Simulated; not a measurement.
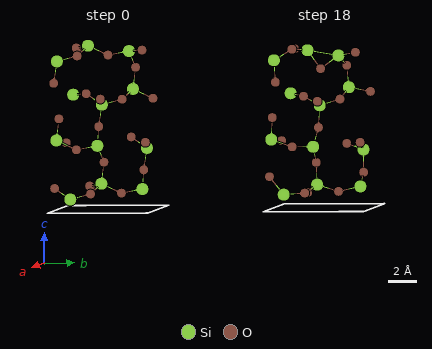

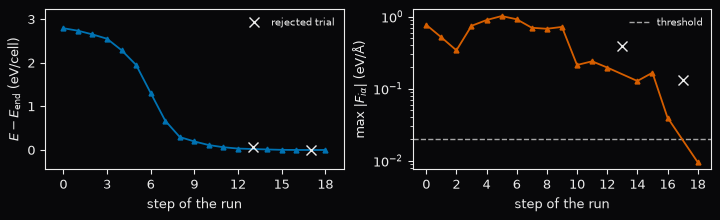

First and last geometry of a relaxation of a slab of composition Si6O11 (cut from the P3_121 phase), with the history of the run. Style: ball-and-stick. Shown: the cell of the calculation, outlined in the plane, without the vacuum (origin shifted), slightly off an axis.

Case: (2 0 1) slab, atoms relaxed. The slab is the (2 0 1) face of SiO2.

Computed with DFT PBEsol, scalar-relativistic, plane waves, PAW.

Input
```yaml
crystal:
  lattice:
    - [4.9474804605, 0.0, 0.0]
    - [-2.4737402302, 6.9251051243, 0.0]
    - [0.0, 0.0, 26.0206390293]
  atoms:
    - { symbol: Si, position: [0.1121440168, 0.694357998, 0.2882327368] }
    - { symbol: O, position: [0.7205686946, 0.1204866978, 0.2970180984] }
    - { symbol: O, position: [0.9967281415, 0.8716470461, 0.3008300426] }
    - { symbol: Si, position: [0.6246832586, 0.3085937886, 0.3059512256] }
    - { symbol: O, position: [0.4336748839, 0.7455405311, 0.3110724086] }
    - { symbol: O, position: [0.9086757854, 0.4967008794, 0.3148843528] }
    - { symbol: Si, position: [0.7263798074, 0.9228295792, 0.3236697144] }
    - { symbol: O, position: [0.4189333718, 0.2796930717, 0.3558630662] }
    - { symbol: O, position: [0.7564278774, 0.9546820828, 0.3854052346] }
    - { symbol: Si, position: [0.4207378054, 0.3115455753, 0.4175985864] }
    - { symbol: O, position: [0.0291624832, 0.737674275, 0.426383948] }
    - { symbol: O, position: [0.3053219301, 0.4888346234, 0.4301958922] }
    - { symbol: Si, position: [0.9332770472, 0.9257813659, 0.4353170752] }
    - { symbol: O, position: [0.7422686726, 0.3627281083, 0.4404382582] }
    - { symbol: O, position: [0.217269574, 0.1138884567, 0.4442502024] }
    - { symbol: Si, position: [0.034973596, 0.5400171564, 0.453035564] }
    - { symbol: O, position: [0.7275271605, 0.8968806489, 0.4852289158] }
    - { symbol: O, position: [0.065021666, 0.57186966, 0.5147710842] }
    - { symbol: Si, position: [0.729331594, 0.9287331525, 0.546964436] }
    - { symbol: O, position: [0.3377562718, 0.3548618523, 0.5557497976] }
    - { symbol: O, position: [0.6139157187, 0.1060222006, 0.5595617418] }
    - { symbol: Si, position: [0.2418708358, 0.5429689431, 0.5646829248] }
    - { symbol: O, position: [0.0508624612, 0.9799156856, 0.5698041078] }
    - { symbol: O, position: [0.5258633626, 0.7310760339, 0.573616052] }
    - { symbol: Si, position: [0.3435673846, 0.1572047337, 0.5824014136] }
    - { symbol: O, position: [0.0361209491, 0.5140682262, 0.6145947654] }
    - { symbol: O, position: [0.3736154546, 0.1890572372, 0.6441369338] }
    - { symbol: Si, position: [0.0379253827, 0.5459207297, 0.6763302856] }
    - { symbol: O, position: [0.6463500604, 0.9720494295, 0.6851156472] }
    - { symbol: O, position: [0.9225095073, 0.7232097779, 0.6889275914] }
    - { symbol: Si, position: [0.5504646244, 0.1601565203, 0.6940487744] }
    - { symbol: O, position: [0.3594562498, 0.5971032628, 0.6991699574] }
    - { symbol: O, position: [0.8344571512, 0.3482636111, 0.7029819016] }
    - { symbol: Si, position: [0.6521611732, 0.7743923109, 0.7117672632] }
basis:
  ecutwfc: 420
kpoints:
  mp_grid: { grid: [6, 4, 1] }
hamiltonian:
  xc: pbesol
scf:
  occupations: { method: gaussian, width: 0.05 }
output:
  forces: true
  eigenvalues: true
  write_density: true
  write_potential: true
  elf: true
  volumetric_format: npy
relax:
  adjacent_minimum: "off"
  f_tol: 0.02
  max_steps: 60
efield:
  axis: 3
  dipole_correction: true
  ramp_width: 0.04
```

Launched with:
```bash
dft run input.yaml --threads 4 --pin off --max-ram 10240MiB --backend cpu --events-out ev --progress --plain --runs-dir out
```

### Read the history and describe the run.

It converged. The energy falls by 2.793 eV per cell of the calculation in 16 accepted moves (18 points after the start). Largest force component: 0.77 eV/Å at the start, 0.0096 eV/Å at the end. The line search rejected the trial steps at points 13, 17 of the run, counted from 0. The largest moves relative to the structure's centre, 1.09 Å, are those of O6 and O29. O29 goes at 30° to the normal (−c side). Largest moves by element: O 1.09 Å, Si 0.69 Å. The cell stays as it was. Some distances before and after: Si1–Si4 3.078 → 2.294 Å, O29–Si31 1.623 → 1.680 Å, O29–Si34 1.619 → 1.670 Å, O8–Si10 1.623 → 1.653 Å. Among the angles between lasting bonds that change: Si1–O6–Si4 143.3° → 86.5°, Si22–O20–Si25 143.3° → 164.5°, Si13–O11–Si16 143.3° → 157.0°. The run took 8.5 min on 4 threads of Intel(R) Xeon(R) 6975P-C (Granite Rapids), on a shared host, peak memory 3 GiB.
